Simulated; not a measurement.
## Two runs on NiSi

System: NiSi (P1, 8 atoms in the cell).
Method of run A: DFT PBE, scalar-relativistic, plane waves, PAW, no spin polarisation.

The structure derives from an entry of the Crystallography Open Database. Text and figures count atoms from 1; the logs count them from 0 in places.

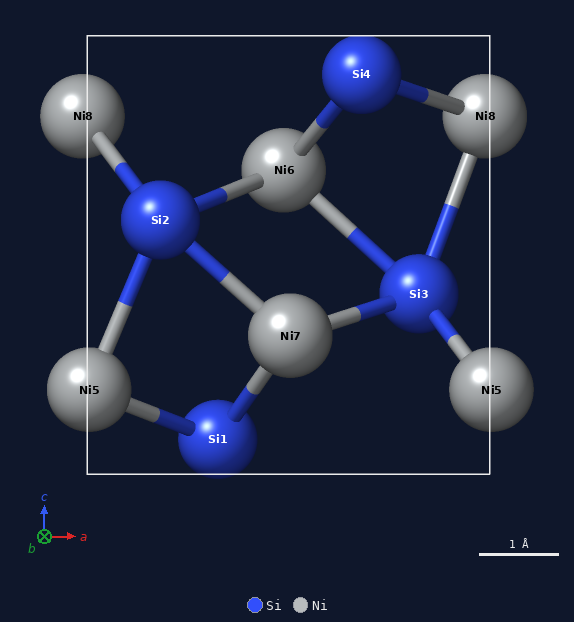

Figure 1. The structure (ball-and-stick view of the cell of the calculation, along the b axis; atoms are numbered from 1 in the order of the input). An atom can appear more than once, as a periodic image.

The input, run A:
```yaml
crystal:
  lattice:
    - [5.1540864041, 0.0, 0.0]
    - [0.0, 3.3754899928, 0.0]
    - [0.0, 0.0, 5.6197139777]
  atoms:
    - { symbol: Si, position: [0.3246772069, 0.7218456627, 0.0795210404] }
    - { symbol: Si, position: [0.1821831281, 0.2218456627, 0.5795210404] }
    - { symbol: Si, position: [0.8246772069, 0.7218456627, 0.4113647814] }
    - { symbol: Si, position: [0.6821831281, 0.2218456627, 0.9113647814] }
    - { symbol: Ni, position: [0.0047874131, 0.2781543373, 0.1930440216] }
    - { symbol: Ni, position: [0.4883522519, 0.7781543373, 0.6930440216] }
    - { symbol: Ni, position: [0.5047874131, 0.2781543373, 0.3160701566] }
    - { symbol: Ni, position: [0.9883522519, 0.7781543373, 0.8160701566] }
basis:
  ecutwfc: 420
kpoints:
  mp_grid: { grid: [8, 10, 6] }
hamiltonian:
  xc: pbe
scf:
  occupations: { method: gaussian, width: 0.15 }
output:
  forces: true
  stress: true
  eigenvalues: true
```

Launched with:
```bash
dft run input.yaml --threads 2 --pin off --max-ram 5120MiB --backend cpu --events-out ev --progress --plain --runs-dir out
```

Hardware: 2 threads of Intel Xeon (Granite Rapids), 192 GiB of memory available, shared host.

Output, shortened to warnings, some set-up lines, iterations and results (run A):
```
Basis set: ecut = 420 eV, 1913 PW (Γ), exchange–correlation on 72×48×80 points (8 copies of the dense FFT grid, shifted against one another)
Symmetry: 1 space group operations
k-points: 244 of 480 (time reversal used)
Initial density: superposition of atomic densities (neutral atoms: chi_scale 0, normalization atom), corrected by the library's trained network
[...]
SCF iter   1: F=—  HF=-25905.586412 eV  |F-HF|=—  |Δ(HF+E_count)|=         —  Δρ=3.56e-3  dr2=3.18e-3  ethr=1.77e-3  ⟨swp⟩=7.1  Hψ=50226  notcnv=0
SCF iter   2: F=—  HF=-25905.586688 eV  |F-HF|=—  |Δ(HF+E_count)|=   2.76e-4  Δρ=1.98e-3  dr2=1.41e-3  ethr=3.61e-6  ⟨swp⟩=2.0  Hψ=25448  notcnv=0
SCF iter   3: F=—  HF=-25905.586823 eV  |F-HF|=—  |Δ(HF+E_count)|=   1.35e-4  Δρ=6.73e-4  dr2=2.45e-4  ethr=1.60e-6  ⟨swp⟩=2.3  Hψ=17817  notcnv=0
SCF iter   4: F=—  HF=-25905.586807 eV  |F-HF|=—  |Δ(HF+E_count)|=   1.60e-5  Δρ=1.88e-4  dr2=2.72e-5  ethr=2.79e-7  ⟨swp⟩=2.2  Hψ=17630  notcnv=0
SCF iter   5: F=—  HF=-25905.586798 eV  |F-HF|=—  |Δ(HF+E_count)|=   9.90e-6  Δρ=6.67e-5  dr2=3.59e-6  ethr=3.09e-8  ⟨swp⟩=2.5  Hψ=19622  notcnv=0
SCF iter   6: F=—  HF=-25905.586797 eV  |F-HF|=—  |Δ(HF+E_count)|=   4.89e-7  Δρ=2.66e-5  dr2=4.99e-7  ethr=4.08e-9  ⟨swp⟩=2.2  Hψ=17847  notcnv=0
SCF iter   7: F=-25905.586797 eV  HF=-25905.586797 eV  |F-HF|=3.21e-8  |Δ(HF+E_count)|=   2.20e-8  Δρ=8.78e-6  dr2=5.78e-8  ethr=1.14e-10  ⟨swp⟩=8.6  Hψ=56875  notcnv=0
SCF 1 converged in 7 iterations: F = -25905.586797 eV  dr2 = 5.78e-8
SCF converged after 7 iterations
Free energy (F): -25905.586797 eV
Harris-Foulkes:  -25905.586797 eV  (|F-HF|=3.21e-8)
Internal energy: -25905.567008 eV  (E = F + TS)
E sigma→0 (E₀):  -25905.576902 eV
Entropy (-TS):   -0.019789 eV (-2.474 meV/atom)
Fermi energy:    14.561059 eV
--- Per-component energies (eV) ---
  E_band       = -1318.085223
  E_kinetic    = 1311.039347
  E_local      = -17924.788537  (includes V_loc(G=0)·N_el)
  E_nonlocal   = 2637.749461
  E_hartree    = 7703.030139
  E_xc         = -569.342584
  E_vxc        = -637.127677  (∫ρ·V_xc dr)
  E_paw        = -8569.191764  (= ΣΔE_a)
  E_vpaw       = -2111.048511  (= ΣTr[D̂ρ^β])
  E_aug_tail   = 0.002144  (compensation charges beyond the density's cutoff)
  E_ewald      = -10494.065214
  E_smearing   = -0.019789  (= −TS)
  E_closure    = -0.000000  (closes the sum)
  Σ components = -25905.586797   (vs F -25905.586797, Δ=0.00e0)
--- Forces (eV/Å), atoms counted from 1 ---
  atom   1  Si    -0.11799498     1.19020057    -0.01972330
  atom   2  Si    -0.46121662     1.18270882     0.16763031
  atom   3  Si    -0.45390987     1.60298684     0.84842579
  atom   4  Si    -0.09925126     1.57677889     0.62665346
  atom   5  Ni     0.27898252    -1.49480054    -0.60614299
  atom   6  Ni     0.25930338    -1.48017122    -0.57176165
  atom   7  Ni     0.30955152    -1.25797108    -0.24233232
  atom   8  Ni     0.28453001    -1.31971966    -0.20275155
  max |Σ_I F_I| component: 1.26e-5 eV/Å
--- Stress (GPa, compression-positive) ---
        3.601443      -0.837431      -0.223660
       -0.837432       3.046576       0.738802
       -0.223660       0.738802       2.504698
  P = ⅓ Tr σ = 3.0509 GPa (30.509 kbar)
```

The input of run B differs as follows (lines with − go, lines with + come):
```diff
+  mixing: { preconditioner: none }
```

Predict how the results change.

Both reach the same energy, so the change doesn't alter the result. The SCF takes 11 iterations against 7.

Output, shortened to warnings, some set-up lines, iterations and results (run B):
```
Basis set: ecut = 420 eV, 1913 PW (Γ), exchange–correlation on 72×48×80 points (8 copies of the dense FFT grid, shifted against one another)
Symmetry: 1 space group operations
k-points: 244 of 480 (time reversal used)
Initial density: superposition of atomic densities (neutral atoms: chi_scale 0, normalization atom), corrected by the library's trained network
[...]
SCF iter   1: F=—  HF=-25905.586412 eV  |F-HF|=—  |Δ(HF+E_count)|=         —  Δρ=3.56e-3  dr2=3.18e-3  ethr=1.77e-3  ⟨swp⟩=7.1  Hψ=50226  notcnv=0
SCF iter   2: F=—  HF=-25905.587671 eV  |F-HF|=—  |Δ(HF+E_count)|=   1.26e-3  Δρ=4.43e-3  dr2=1.41e-2  ethr=3.61e-6  ⟨swp⟩=2.0  Hψ=25634  notcnv=0
SCF iter   3: F=—  HF=-25905.591968 eV  |F-HF|=—  |Δ(HF+E_count)|=   4.30e-3  Δρ=9.11e-3  dr2=6.70e-2  ethr=3.61e-6  ⟨swp⟩=2.0  Hψ=23335  notcnv=0  recentre
SCF iter   4: F=—  HF=-25905.586767 eV  |F-HF|=—  |Δ(HF+E_count)|=   5.20e-3  Δρ=1.38e-3  dr2=1.07e-3  ethr=3.61e-6  ⟨swp⟩=2.0  Hψ=22309  notcnv=0
SCF iter   5: F=—  HF=-25905.586802 eV  |F-HF|=—  |Δ(HF+E_count)|=   3.52e-5  Δρ=5.31e-4  dr2=1.89e-4  ethr=1.22e-6  ⟨swp⟩=1.9  Hψ=16151  notcnv=0
SCF iter   6: F=—  HF=-25905.586799 eV  |F-HF|=—  |Δ(HF+E_count)|=   3.27e-6  Δρ=4.41e-4  dr2=1.24e-4  ethr=2.15e-7  ⟨swp⟩=2.0  Hψ=16166  notcnv=0
SCF iter   7: F=—  HF=-25905.586809 eV  |F-HF|=—  |Δ(HF+E_count)|=   9.97e-6  Δρ=2.93e-4  dr2=4.67e-5  ethr=1.41e-7  ⟨swp⟩=1.0  Hψ=12356  notcnv=0
SCF iter   8: F=—  HF=-25905.586799 eV  |F-HF|=—  |Δ(HF+E_count)|=   1.03e-5  Δρ=1.87e-4  dr2=2.54e-5  ethr=5.30e-8  ⟨swp⟩=1.0  Hψ=12362  notcnv=0
SCF iter   9: F=—  HF=-25905.586798 eV  |F-HF|=—  |Δ(HF+E_count)|=   1.19e-6  Δρ=8.72e-5  dr2=5.43e-6  ethr=2.88e-8  ⟨swp⟩=1.0  Hψ=12308  notcnv=0
SCF iter  10: F=—  HF=-25905.586797 eV  |F-HF|=—  |Δ(HF+E_count)|=   5.67e-7  Δρ=1.28e-5  dr2=1.21e-7  ethr=6.17e-9  ⟨swp⟩=2.3  Hψ=16992  notcnv=0
SCF iter  11: F=-25905.586797 eV  HF=-25905.586797 eV  |F-HF|=2.36e-8  |Δ(HF+E_count)|=   8.35e-9  Δρ=7.91e-6  dr2=3.59e-8  ethr=1.14e-10  ⟨swp⟩=8.3  Hψ=53222  notcnv=0
SCF 1 converged in 11 iterations: F = -25905.586797 eV  dr2 = 3.59e-8
SCF converged after 11 iterations
Free energy (F): -25905.586797 eV
Harris-Foulkes:  -25905.586797 eV  (|F-HF|=2.36e-8)
Internal energy: -25905.567008 eV  (E = F + TS)
E sigma→0 (E₀):  -25905.576902 eV
Entropy (-TS):   -0.019789 eV (-2.474 meV/atom)
Fermi energy:    14.561057 eV
--- Per-component energies (eV) ---
  E_band       = -1318.085944
  E_kinetic    = 1311.039439
  E_local      = -17924.797601  (includes V_loc(G=0)·N_el)
  E_nonlocal   = 2637.751562
  E_hartree    = 7703.038059
  E_xc         = -569.342364
  E_vxc        = -637.127400  (∫ρ·V_xc dr)
  E_paw        = -8569.193034  (= ΣΔE_a)
  E_vpaw       = -2111.045552  (= ΣTr[D̂ρ^β])
  E_aug_tail   = 0.002144  (compensation charges beyond the density's cutoff)
  E_ewald      = -10494.065214
  E_smearing   = -0.019789  (= −TS)
  E_closure    = -0.000000  (closes the sum)
  Σ components = -25905.586797   (vs F -25905.586797, Δ=0.00e0)
--- Forces (eV/Å), atoms counted from 1 ---
  atom   1  Si    -0.11802294     1.19021621    -0.01970228
  atom   2  Si    -0.46119661     1.18271752     0.16762652
  atom   3  Si    -0.45392807     1.60300581     0.84842886
  atom   4  Si    -0.09922238     1.57678827     0.62664333
  atom   5  Ni     0.27899227    -1.49482091    -0.60612496
  atom   6  Ni     0.25928206    -1.48020101    -0.57188527
  atom   7  Ni     0.30955491    -1.25798657    -0.24224001
  atom   8  Ni     0.28452829    -1.31974449    -0.20273540
  max |Σ_I F_I| component: 2.52e-5 eV/Å
--- Stress (GPa, compression-positive) ---
        3.601753      -0.837441      -0.223642
       -0.837441       3.046746       0.738776
       -0.223642       0.738776       2.504984
  P = ⅓ Tr σ = 3.0512 GPa (30.512 kbar)
```

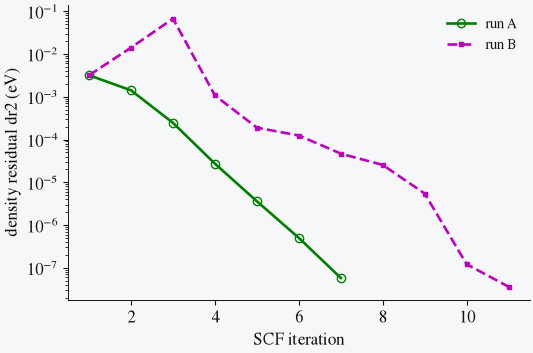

Figure 2. Convergence of the two runs: density residual dr2 against the SCF iteration. Run A takes 7 iterations in all, and run B takes 11.

The two runs side by side:

```tsv
quantity	run A	run B
outcome	converged	converged
free energy per atom (eV)	−3238.1983	−3238.1983
energy per atom, smearing taken to zero (eV)	−3238.1971	−3238.1971
gap on the mesh (eV)	0.00	0.00
pressure (GPa)	3.05	3.05
largest force (eV/Å)	1.870	1.870
SCF iterations	7	11
irreducible k-points	244	244
plane waves at Γ	1913	1913
wall time (shared host)	26 s	33 s
```

For both runs: The run has no spin polarisation, so a magnetic state may lie lower.
